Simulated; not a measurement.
# Calculations on Zr₆NiTe₂

### A change

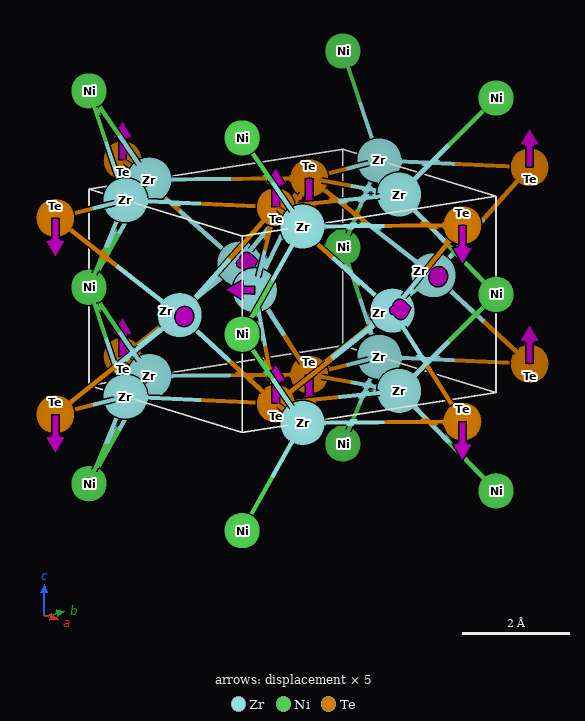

A symmetric starting cell of Zr₆NiTe₂. The purple arrows show how the atoms are displaced (without the part that the change of the cell carries along), magnified 5 times. Besides, the cell is strained by +1.4 % along c and −1.6 % across it (volume −1.9 %). A ball-and-stick model of the cell of the calculation, seen slightly off an axis.

All numbers below come from DFT PBEsol, scalar-relativistic, plane waves, PAW. Settings: plane-wave cutoff 420 eV; k-point mesh 6 × 6 × 10; occupations gaussian; smearing width 0.1 eV; no spin polarisation.

Q: Describe the displacements and the computed response.

A: Atoms are displaced by up to 0.16 Å (root mean square over those that move 0.13 Å) relative to the cell. No relaxation follows. The starting cell wasn't computed here and needn't be at equilibrium, so the pressure needn't be due to the change alone. The pressure is −0.5 GPa (not all of it need come from the change, since the unchanged cell can be under pressure at this level too). The principal stresses (compression positive) are −3.1 GPa along c and 0.8 GPa across it. The largest forces, 1 eV/Å, act on 2 Te atoms of the calculation's cell. The forces point straight back along the displacements (cosine −0.98). Among the bonded contacts that change: Te–Zr 2.985 → 2.907 to 3.101 Å, Zr–Zr 3.306 → 3.206 Å, Zr–Zr 3.180 → 3.118 Å, Te–Zr 3.007 → 2.966 Å. The space group (tolerance 0.01 Å) goes from P-62m (No. 189) to P321 (No. 150).

### A change

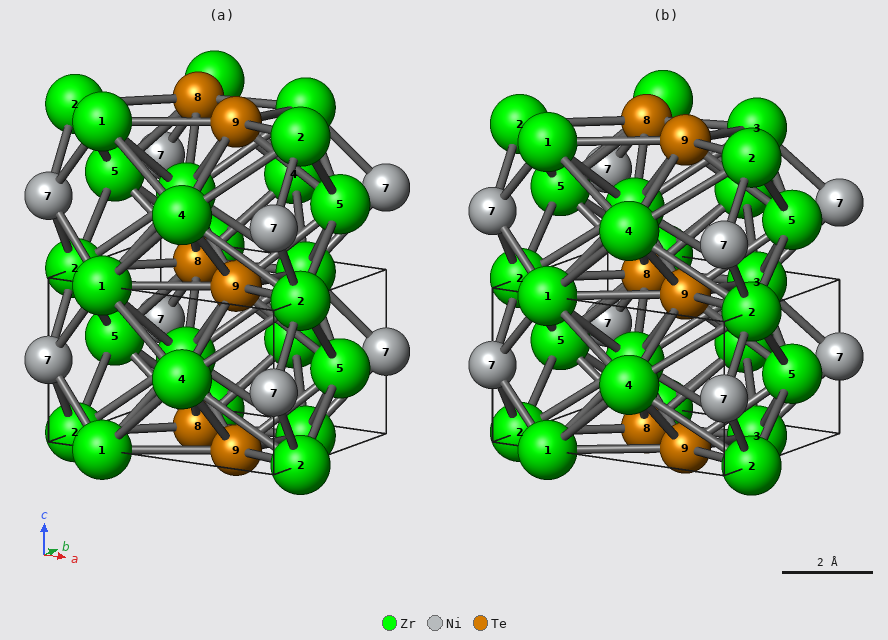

Left: a symmetric starting cell of Zr6NiTe2. Right: the same structure after one change, at the same scale. A ball-and-stick model of the cell of the calculation, repeated 1 × 1 × 2 with one cell outlined, seen slightly off an axis.

All numbers below come from an electronic-structure code, DFT PBEsol, scalar-relativistic, plane waves, PAW. Settings: plane-wave cutoff 420 eV; k-point mesh 6 × 6 × 10; occupations gaussian; smearing width 0.1 eV; no spin polarisation.

Q: What distinguishes the right structure from the left one?

A: The cell is strained by −6.2 % along c and +2.8 % across it (volume −0.9 %) and atoms are displaced by up to 0.06 Å (root mean square over those that move 0.04 Å) relative to the cell. No relaxation follows. The starting cell wasn't computed here and needn't be at equilibrium, so the pressure needn't be due to the change alone.

Q: How do the computed properties respond?

A: The pressure is −2.5 GPa (not all of it need come from the change, since the unchanged cell can be under pressure at this level too). The principal stresses (compression positive) are 3.9 GPa along c and −5.6 GPa across it. The largest forces, 0.44 eV/Å, act on 2 Te atoms of the calculation's cell. The forces mostly point back along the displacements (cosine −0.75). Among the bonded contacts that change: Te–Zr 3.007 → 3.093 Å, Zr–Zr 3.180 → 3.265 Å, Te–Zr 2.985 → 2.931 to 2.998 Å, Ni–Zr 2.611 → 2.566 Å. The space group (tolerance 0.01 Å) goes from P-62m (No. 189) to P321 (No. 150).

### Distortion

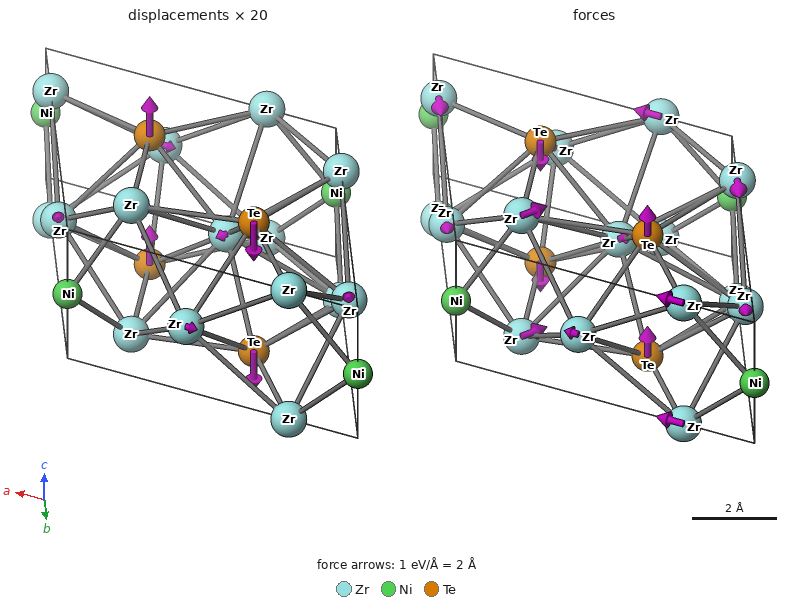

Left: a symmetric starting cell of Zr6NiTe2, with purple arrows for the displacements applied to it (without the part that the change of the cell carries along). Right: the displaced structure with the computed forces. Besides, the cell is strained by −6.2 % along c and +2.8 % across it (volume −0.9 %). A ball-and-stick model of the cell of the calculation, seen from a free direction.

These are results of DFT PBEsol, scalar-relativistic, plane waves, PAW, not measurements. Set-up: plane-wave cutoff 420 eV; k-point mesh 6 × 6 × 10; occupations gaussian; smearing width 0.1 eV; no spin polarisation.

Question: Where do the forces point?

Answer: Atoms are displaced by up to 0.06 Å (root mean square over those that move 0.04 Å) relative to the cell. No relaxation follows. The starting cell wasn't computed here and needn't be at equilibrium, so the pressure needn't be due to the change alone. The pressure is −2.5 GPa (not all of it need come from the change, since the unchanged cell can be under pressure at this level too). The principal stresses (compression positive) are 3.9 GPa along c and −5.6 GPa across it. The largest forces, 0.44 eV/Å, act on 2 Te atoms of the calculation's cell. The forces mostly point back along the displacements (cosine −0.75). Some distances before and after: Te–Zr 3.007 → 3.093 Å, Zr–Zr 3.180 → 3.265 Å, Te–Zr 2.985 → 2.931 to 2.998 Å, Ni–Zr 2.611 → 2.566 Å. The space group (tolerance 0.01 Å) goes from P-62m (No. 189) to P321 (No. 150).

### Distortion

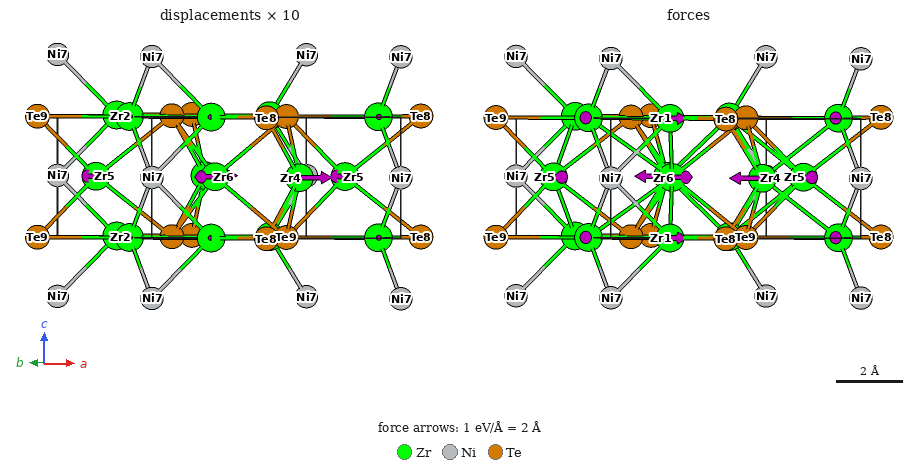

Left: a symmetric starting cell of Zr$_{6}$NiTe$_{2}$, with purple arrows for the displacements applied to it (without the part that the change of the cell carries along). Right: the displaced structure with the computed forces. Besides, the cell is strained by −1.1 % along c and +0.4 % across it (volume −0.3 %). A ball-and-stick model of the cell of the calculation, seen from a free direction.

Computed with DFT PBEsol, scalar-relativistic, plane waves, PAW. Set-up: plane-wave cutoff 420 eV; k-point mesh 6 × 6 × 10; occupations gaussian; smearing width 0.1 eV; no spin polarisation.

Where do the forces point?

Answer. The Zr atoms are displaced by up to 0.10 Å (root mean square over those that move 0.07 Å) relative to the cell. No relaxation follows. The starting cell wasn't computed here and needn't be at equilibrium, so the pressure needn't be due to the change alone. Near-neighbour distances before and after: Zr–Zr 3.306 → 3.234 Å, Te–Zr 2.985 → 3.007 Å, Te–Zr 3.007 → 3.028 Å, Ni–Zr 2.611 → 2.593 Å. The space group stays P-62m (No. 189). The pressure is −3.1 GPa (not all of it need come from the change, since the unchanged cell can be under pressure at this level too). The principal stresses (compression positive) are −2.1 GPa along c and −3.5 GPa across it. The largest forces, 0.52 eV/Å, act on 3 Zr atoms of the calculation's cell. The forces mostly point back along the displacements (cosine −0.93).

Run times: 3 timed runs behind this (PBEsol single point; inputs of 9 atoms) took 15 to 29 s of wall time each, on 2 threads of Intel Xeon 6975P-C (Granite Rapids). Launch command: `dft run input.yaml --threads 2 --pin off --max-ram 3584MiB --backend cpu --events-out ev --progress --plain --runs-dir out`. The hosts were shared with other jobs. The program was a development build.
